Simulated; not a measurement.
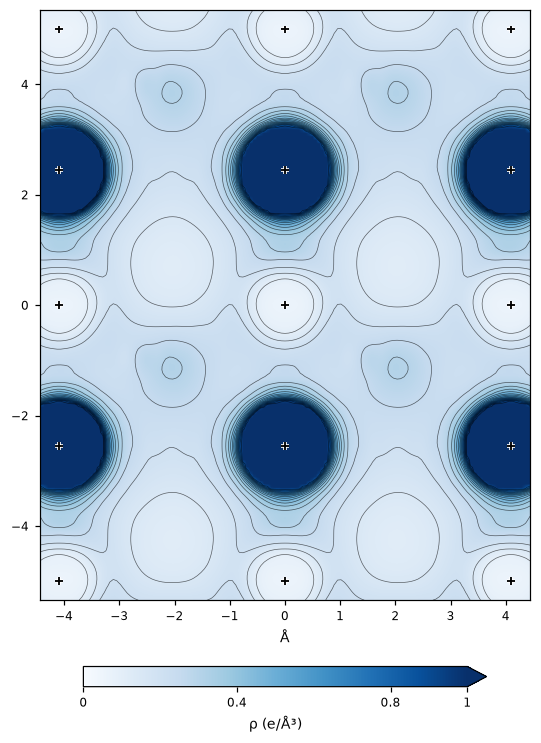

The valence charge density (pseudo) on a plane through atoms (crosses mark nuclei in the plane).

The calculation used an electronic-structure code, DFT PBEsol, scalar-relativistic, plane waves, PAW.

Candidates:
A. Te$_{2}$Au, a = 3.97 Å, b = 3.97 Å, c = 4.25 Å, α = 90.00°, β = 90.00°, γ = 120.00°. Space group P-3m1; computed pressure about 40 GPa in this cell; computed without spin polarisation.
B. Al$_{3}$Cu$_{2}$, a = 4.09 Å, b = 4.09 Å, c = 4.99 Å, α = 90.00°, β = 90.00°, γ = 120.00°. Space group P-3m1; a structure from a database of computed crystals, not necessarily the ambient phase; computed without spin polarisation.
C. Re, a = 2.75 Å, b = 2.75 Å, c = 4.44 Å, α = 90.00°, β = 90.00°, γ = 120.00°. Space group P6₃/mmc; computed without spin polarisation.

> Which system is this?

Candidate B: Al$_{3}$Cu$_{2}$ on the (010) plane of the conventional cell, which holds Al and Cu. Al–Cu (2.44 Å): the density is about 0.33 e/Å³ at the midpoint. Al–Cu (2.55 Å): ρ at the midpoint is about 0.26 e/Å³.

Timing: 3 timed runs behind this (inputs of 2 to 5 atoms) took 18 s to 5.5 min of wall time each, on one thread of various Arm Neoverse and Intel Xeon processors. Of these: PBEsol single point (5 atoms), 18 s; PBEsol cell relaxation (2 atoms), 33 s. Each time covers all that its run computed. The hosts were shared, and the program was a development build.
